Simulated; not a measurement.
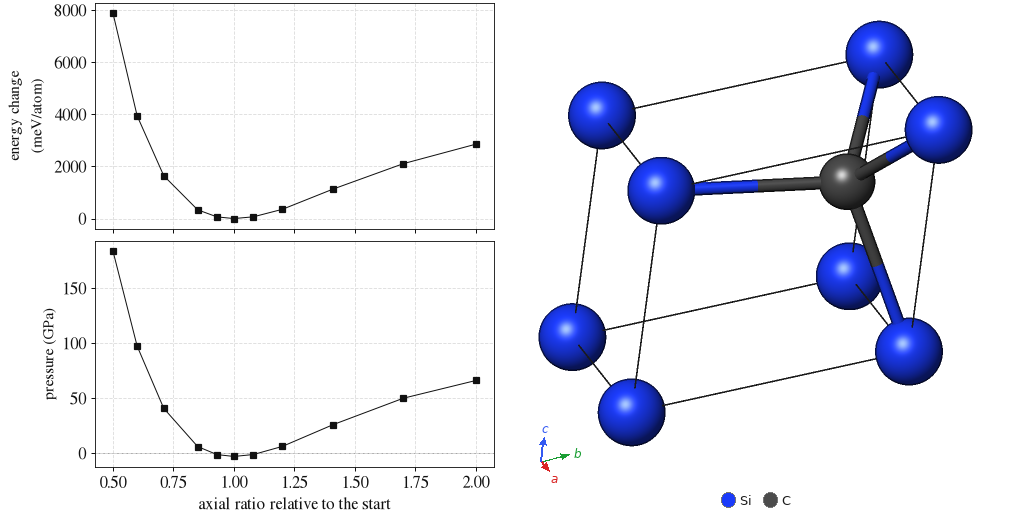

Method: deformation of a crystal at fixed volume, lengths along the axis scaled against those across it, fractional coordinates fixed, by plane-wave density functional theory with PAW datasets, free energies less that of the undisturbed cell, pressure positive in compression; scalar-relativistic. Level: LDA, no spin polarisation.

- wave cutoff: 420 eV
- k mesh: 12×12×12
- occupations: Gaussian
- smearing width: 0.05 eV
- k shift: (0, 0, 0) (mesh steps)
- start: as given
- path: trigonal
- axis direction: (0.5774, 0.5774, 0.5774) (Cartesian unit vector)

Starting cell:
```
CELL_PARAMETERS angstrom
0.00000 2.17400 2.17400
2.17400 0.00000 2.17400
2.17400 2.17400 0.00000
ATOMIC_POSITIONS crystal
Si 0.00000 0.00000 0.00000
C 0.75000 0.75000 0.75000
```

Energy change and pressure against relative axial ratio for SiC, space group F-43m (No. 216). The cell is drawn beside the plot.

The energy change is 7891 meV/atom at relative axial ratio 0.50 and 2857 meV/atom at 2.00; the lowest computed point is at relative axial ratio 1.00 (0 meV/atom), and no other minimum shows. The pressure goes from 184 GPa at relative axial ratio 0.50 to 66 GPa at 2.00, not monotonically, with a low of −3 GPa at 1.00, and changes sign near 0.92 and 1.10.

Caveats: atoms far too close at some points of the scan; gap closes along the scan on a mesh chosen for the insulator; reference crystal is not relaxed.

Timing: 11 of the runs behind this (LDA single point; inputs of 2 atoms) took 1.5 to 4.6 s of wall time each (median 3 s), on one thread (processor not recorded). Launch command: `dft run input.yaml --threads 1 --pin off --max-ram 1228MiB --backend cpu --events-out ev --progress --plain --runs-dir out`. The program was a development build.
